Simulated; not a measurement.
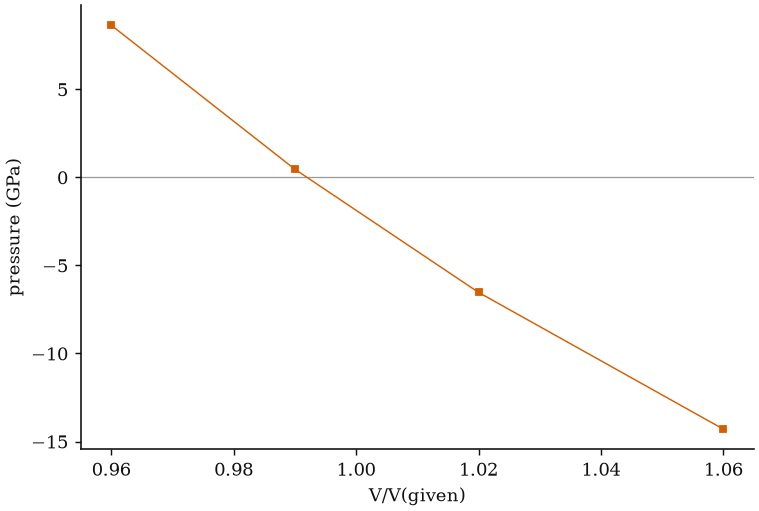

The picture above shows the pressure against V/V(given).

Method: periodic Kohn-Sham DFT of a crystal at fixed atoms, scaled to the stated factor times the given cell; pressure positive in compression, energy less spherical unpolarised free atoms. Level: PBEsol.

**For which of these solids was it computed?**
A. ZrO₂, P4_2/nmc (No. 137), 11.2 Å³/atom
B. Os, Fm-3m (No. 225), 14.7 Å³/atom
C. Ge, P6_3/mmc (No. 194), 22.8 Å³/atom

A, ZrO₂: pressure from −14.3 GPa to 8.6 GPa. The others give: Ge, pressure from −3.479 GPa to 4.755 GPa; Os, pressure from −36.3 GPa to 3.7 GPa.

For Ge, limits of the calculation: no gap: field gradients move with the k mesh; the atomic fractions, and in a volume scan the shape, are frozen while scaling, which makes layered, chain and framework solids too stiff.

For Os, limits of the calculation: PAW files made with PBE; cell far from its zero-pressure volume; no spin-orbit coupling on heavy atoms.

For ZrO₂, limits of the calculation: PAW files made with PBE; the atomic fractions, and in a volume scan the shape, are frozen while scaling, which makes layered, chain and framework solids too stiff.

Time and hardware: 22 timed runs behind this took 2.1 to 21 s of wall time each (median 3.7 s), on 1 to 2 threads of Arm Neoverse V1 or Arm Neoverse V2. Launch command of the longest: `dft run input.yaml --threads 1 --pin off --max-ram 6144MiB --backend cpu --events-out ev --progress --plain --runs-dir out`. The hosts were shared, and the program was a development build.
